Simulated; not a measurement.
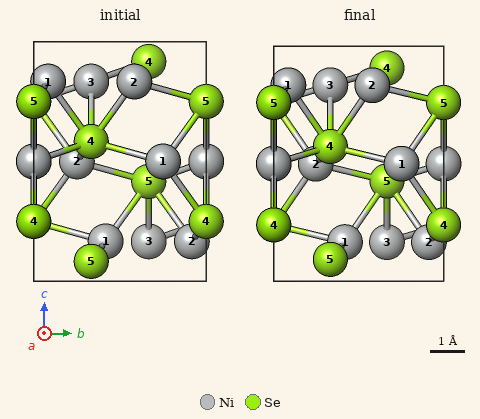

The structure of a crystal of Ni₃Se₂ (set up in R32) before (left) and after (right) a relaxation, at one scale.

Style: ball-and-stick. Shown: the conventional cell (3 times the calculation's cell), along the a axis. Lengths and directions refer to the drawn axes.

All numbers below come from DFT PBEsol, scalar-relativistic, plane waves, PAW. Settings: plane-wave cutoff 420 eV; k-point mesh 12 × 12 × 12; occupations gaussian; smearing width 0.1 eV; no spin polarisation; cell and atoms relaxed; force threshold 0.005 eV/Å; at most 80 steps.

### What changed between the two?

The largest moves relative to the cell, 0.072 Å, are those of Se4 and Se5. Se5 goes along +c. Largest moves by element: Se 0.072 Å, Ni 0.016 Å. The drawn cell changes as follows: a = b 6.030 → 5.936 Å (−1.6 %), c 7.260 → 7.124 Å (−1.9 %); the volume changes by −4.9 %. Near-neighbour distances that change, for instance: Ni1–Se4 2.381 → 2.337 Å, Ni1–Se4 (another image) 2.359 → 2.364 Å. Among the angles between lasting bonds that change: Se4–Ni2–Se5 100.6° → 103.2°, Ni1–Se5–Ni2 67.2° → 65.1°. The space group stays R32 (No. 155). After 4 accepted moves (5 points after the start) the energy has fallen by 15.6 meV per atom. The largest force component goes from 0.3 to 0.00057 eV/Å. Pressure: −4.62 GPa at the start and 0.01 GPa at the end. The SCF was repeated once at an unchanged geometry on a basis and grid sized afresh for the cell, which shifted the energy by 0.2 meV per atom at most.

Limits of the set-up: an element that often carries a moment was run without spin polarisation.

Time and hardware: the PBEsol cell relaxation behind this (5 atoms in its input) took 7.6 min of wall time on one thread of Arm Neoverse V2, with a peak memory of 0.76 GiB. Launch command: `dft run input.yaml --threads 1 --pin off --max-ram 2560MiB --backend cpu --events-out ev --progress --plain --runs-dir out`. The host was shared, so the time is rough. The program was a development build.
